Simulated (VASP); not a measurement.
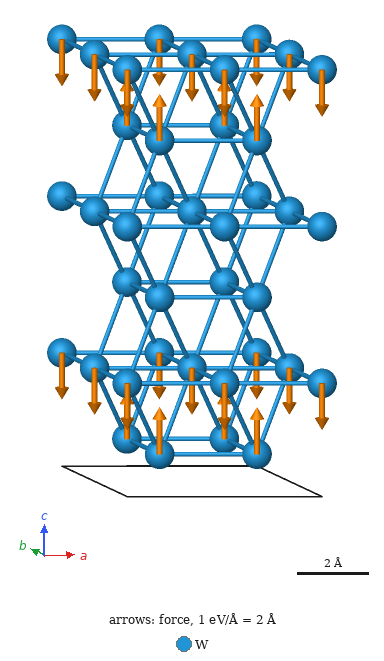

Starting geometry of a slab of composition W with the computed forces as orange arrows. The picture is a ball-and-stick view of the 2 × 2 repeat of the cell, outlined in the plane, without the vacuum, seen slightly off an axis.

The run lets the atoms move in a fixed cell.

The calculation used Kohn-Sham DFT of a periodic cell, PBE, VASP PAW PBE potentials, recommended (VASP).

The input:
```
ALGO = Normal
DIPOL = 0.5 0.5 0.500
EDIFF = 1E-6
EDIFFG = -0.02
ENCUT = 520
GGA = PE
IBRION = 2
IDIPOL = 3
ISIF = 2
ISMEAR = 1
KPAR = 4
LASPH = T
LCHARG = F
LDIPOL = T
LREAL = F
LWAVE = F
NELM = 80
NSW = 80
PREC = Accurate
SIGMA = 0.1
```

Launched with:
```bash
cat potpaw_PBE.64/W_sv/POTCAR > POTCAR
mpirun -np 4 vasp_std > vasp.out
```

Q: What follows when this structure is relaxed?

A: It isn't relaxed: the largest force vector, on W atoms, is 0.68 eV/Å. The final displacements follow the starting forces only in part (cosine between the two patterns 0.74). The energy falls by 57.9 meV per cell of the calculation in 11 geometry steps. Largest force component: 0.68 eV/Å at the start, 0.014 eV/Å at the end. The largest moves relative to the structure's centre, 0.080 Å, are those of W atoms. The lattice vectors keep their values. Near-neighbour distances that change, for instance: W–W 2.758 → 2.691 Å, W–W 3.185 → 3.126 Å. Bond angles that change, for instance: W–W–W 70.5° → 72.6°.

Run time: the PBE relaxation behind this (6 atoms in its input) needed 20 min of wall time on 4 MPI ranks of Intel Xeon Platinum 8488C (Sapphire Rapids). The host was shared with other jobs.
